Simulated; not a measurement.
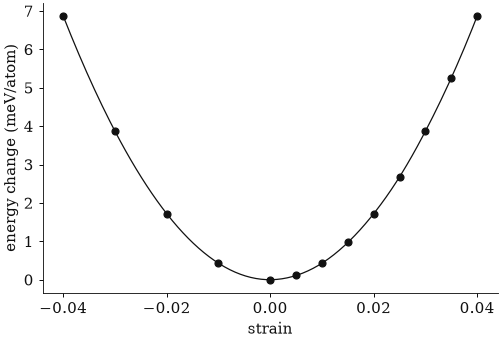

Plotted: energy change against strain.

How it was computed, with an electronic-structure code: homogeneous strain of a crystal along one Voigt pattern with engineering shear, fractional coordinates fixed, by plane-wave density functional theory with PAW datasets, free energies less that of the undisturbed cell, pressure positive in compression; scalar-relativistic. Level: PBEsol, no spin polarisation.

**For which of these solids was it computed?**
A. Cu, Fm-3m (No. 225), 11.8 Å³/atom, strain pattern [1, 0, 0, 0, 0, 0]
B. Ag, Fm-3m (No. 225), 17.1 Å³/atom, strain pattern [1, 1, 0, 0, 0, 0]
C. ZrS₂, P-3m1 (No. 164), 22.3 Å³/atom, strain pattern [0, 0, 0, 0, 0, 1]

C, ZrS₂: energy change from 0.00 meV/atom to 6.87 meV/atom. The others give: Cu, energy change from −8.24 meV/atom to 28.66 meV/atom; Ag, energy change from 0 meV/atom to 927 meV/atom.

For Ag, limits of the calculation: reference crystal is not relaxed.

For Cu, limits of the calculation: reference crystal is not relaxed.

For ZrS₂, limits of the calculation: reference crystal is not relaxed.

Time and hardware: 29 of the runs behind this (PBEsol single point) took 2.1 to 26 s of wall time each (median 9.4 s), on one thread of various AMD EPYC, Arm Neoverse and Intel Xeon processors. The hosts were shared, and the program was a development build.
